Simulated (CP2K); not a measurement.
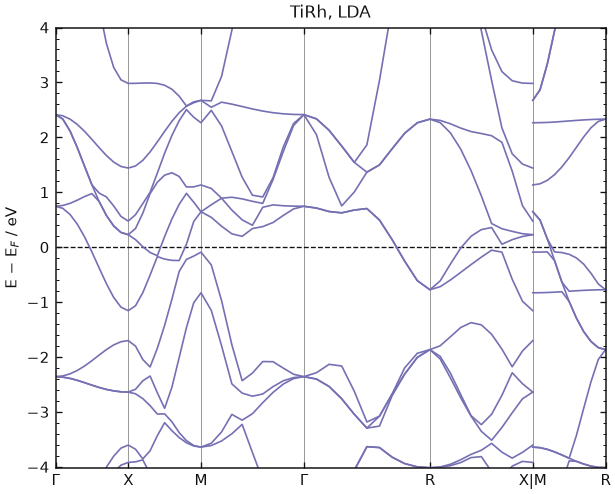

Band structure of CsCl-type TiRh, space group Pm-3m (No. 221), 2 atoms in the cell (cubic a = 3.115 Å). Level of theory: LDA, GTH_POTENTIALS Rh GTH-PADE-q17, Ti GTH-PADE-q12; TZVP-MOLOPT-PBE-GTH basis, no spin polarisation, no spin-orbit coupling, 9×9×9 k mesh, Fermi-Dirac smearing of 0.01 eV; code CP2K. Energies are counted from the Fermi level.

A metal: bands cross the Fermi level along this path. At M the nearest levels lie 0.09 eV below and 0.65 eV above the Fermi level.

The basis of atomic orbitals isn't converged, which shifts gaps and empty levels. With so many states at the Fermi level a magnetic or distorted state may lie lower. The cell is at −15 GPa in this functional. The cell comes from a database of computed structures, and whether it is the stable form of this composition wasn't checked. Bands are joined in order of energy, so crossings between the computed points show as kinks or gaps.

The LDA band structure behind this (2 atoms in its input) needed 96 s of wall time on one thread of Arm Neoverse V1. The command was `OMP_NUM_THREADS=1 cp2k.psmp -i tirh_bands.inp -o tirh_bands.out`. The host was shared with other jobs.
